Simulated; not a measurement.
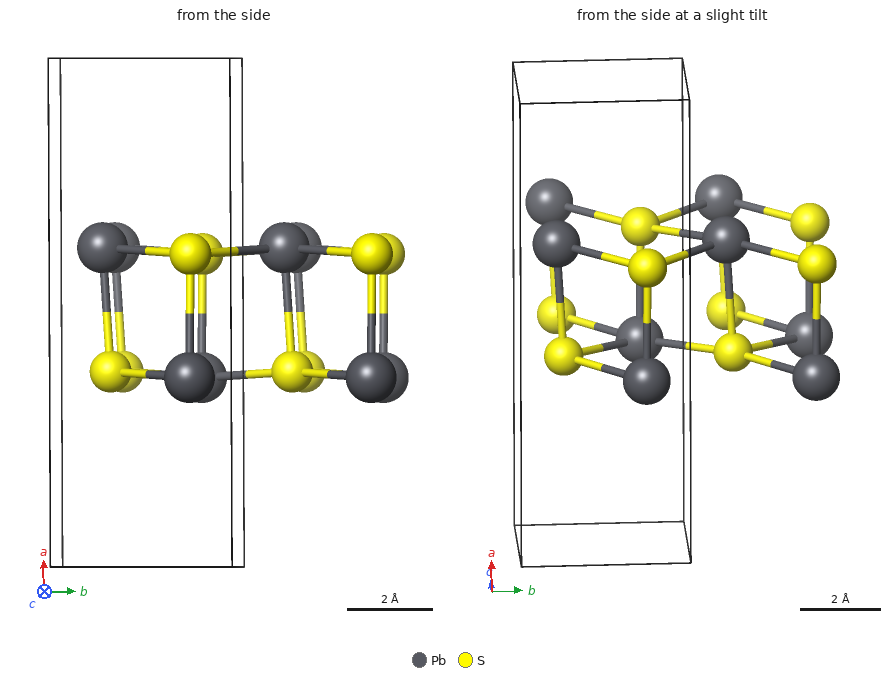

A ball-and-stick picture of a periodic sheet, seen from the side and from the side at a slight tilt. The surface normal points up in side views; the box is the simulation cell. 2×2 cells are drawn in the plane, with atoms at the edges repeated.

The cell holds 2 Pb, 2 S.

### What is exposed at the top and at the bottom?

The top face ends in Pb and S, the bottom face in Pb and S. The two faces are alike.

### How far apart are the outermost atoms along the normal?

About 3.1 Å from the lowest to the highest atom, with about 9 Å of vacuum to the next image.

### State the number of planes and their content from above.

Two planes: PbS / PbS.

Origin of the cell: a structure listed in the Materials Project. The cell was then strained or its atoms displaced on purpose. An electronic-structure calculation with the program was run on it.

At this level of theory the run's own cell isn't at rest (force components up to 1.1 eV/Å), so its distances can differ from those at equilibrium, the more so the softer the solid.

The PBEsol single point behind this (4 atoms in its input) took 60 s on one thread (processor not recorded). Command: `dft run input.yaml --threads 1 --pin off --max-ram 1331MiB --backend cpu --events-out ev --progress --plain --runs-dir out`. The program was a development build.
